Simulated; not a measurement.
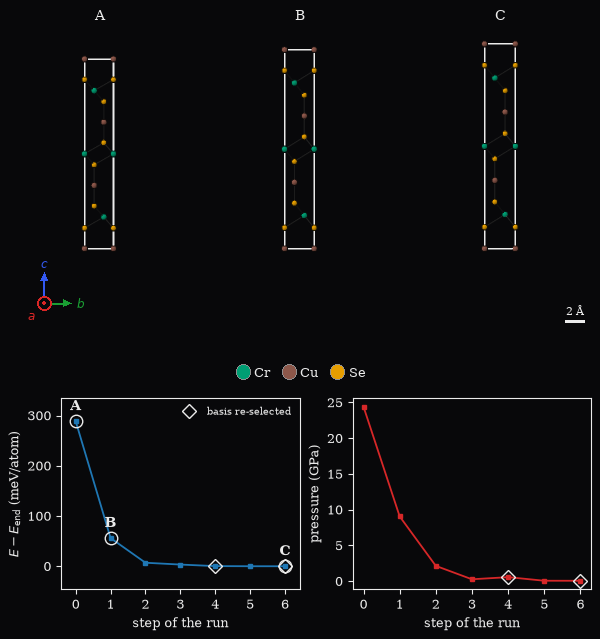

Frames of a relaxation of crystalline CrCuSe2 (a generated structure, set up in R-3m) (coarse preliminary run), marked on the history of the run. A ball-and-stick model of the conventional cell (3 times the calculation's cell), seen along the a axis. Lengths and directions refer to the drawn axes.

Case: O → Se on all its sites, cell and atoms relaxed.

Computed with DFT PBE, scalar-relativistic, plane waves, PAW. Settings: plane-wave cutoff 420 eV; k-point mesh 6 × 6 × 6; occupations gaussian; smearing width 0.1 eV; collinear spin; cell and atoms relaxed; force threshold 0.05 eV/Å; at most 60 steps.

### What happens along the run?

The largest moves relative to the cell, 0.069 Å, are those of Se atoms. Cu and Cr stay in place. The drawn cell changes as follows: a = b 3.520 → 3.751 Å (+6.6 %), c 19.994 → 21.593 Å (+8.0 %); the volume changes by +22.7 %. Some distances before and after: Se–Se 3.091 → 3.425 Å, Cr–Se 2.342 → 2.540 Å, Cu–Se 2.168 → 2.272 Å. Among the angles between lasting bonds that change: Se–Cr–Se 97.4° → 95.2°, Se–Cr–Se 82.6° → 84.8°, Cr–Se–Cr 97.4° → 95.2°. The space group stays R-3m (No. 166). After 4 accepted moves (6 points after the start) the energy has fallen by 289 meV per atom. Largest force component: 1.9 eV/Å at the start, 0.0042 eV/Å at the end. The pressure goes from 24.41 to 0.06 GPa. The SCF was repeated twice at an unchanged geometry on a basis and grid sized afresh for the cell, which shifted the energy by 3.0 meV per atom at most. The run took 91 s on 1 thread of Intel(R) Xeon(R) Platinum 8375C CPU @ 2.90GHz (Ice Lake) (shared host), peak memory 0.59 GiB. Energy changes below include the shifts from bases selected anew. From step 0 to 1: Se atoms move most (0.07 Å), volume +10.2 %, energy −233 meV per atom. From step 1 to 6: volume +11.3 %, energy −56.1 meV per atom.

| step | E − E(0), meV/atom | largest force component, eV/Å | pressure, GPa | volume, Å³/atom | note |
| --- | --- | --- | --- | --- | --- |
| 0 | 0.00 | 1.9280 | 24.41 | 17.875 |  |
| 1 | -232.57 | 0.1510 | 9.06 | 19.706 |  |
| 2 | -281.70 | 0.0492 | 2.14 | 21.282 |  |
| 3 | -285.33 | 0.0151 | 0.26 | 21.748 |  |
| 4 | -288.38 | 0.0153 | 0.56 | 21.748 | same geometry, new basis |
| 5 | -288.66 | 0.0043 | 0.06 | 21.925 |  |
| 6 | -288.70 | 0.0042 | 0.06 | 21.925 | same geometry, new basis |
